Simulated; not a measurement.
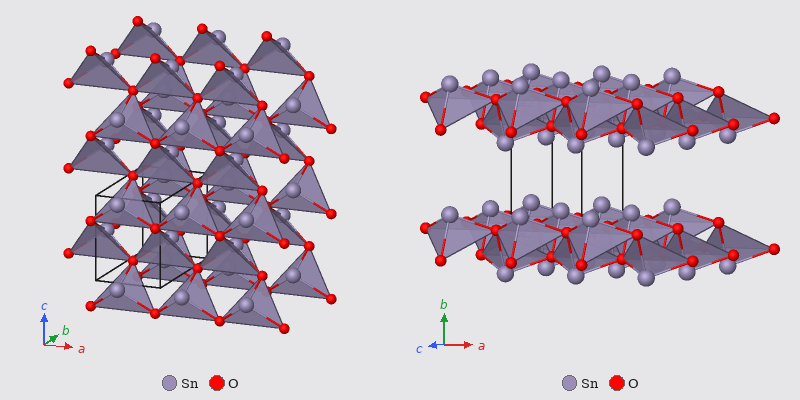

Polyhedra are drawn about Sn (bonds: O–Sn below 2.4 Å); other atoms are plain spheres. Two views of the same piece.

SnO (space group Pmn2_1, No. 31). Coordinates: the input geometry of an electronic-structure calculation (not necessarily at equilibrium).

What figure surrounds each Sn atom, and what does it share with the other drawn polyhedra?

Answer. Sn: SnO3 trigonal pyramid, sharing corners with six neighbours.

How do these polyhedra hang together as a whole?

Answer. They form layers of corner-sharing trigonal pyramids parallel to (010).

How far apart are the centres of linked polyhedra?

Answer. Centre to centre across a shared corner: 3.36 to 3.77 Å.

Timing: the PBE+D3(BJ) single point behind this (4 atoms in its input) took 9.6 s of wall time on one thread (processor not recorded). The program was a development build.
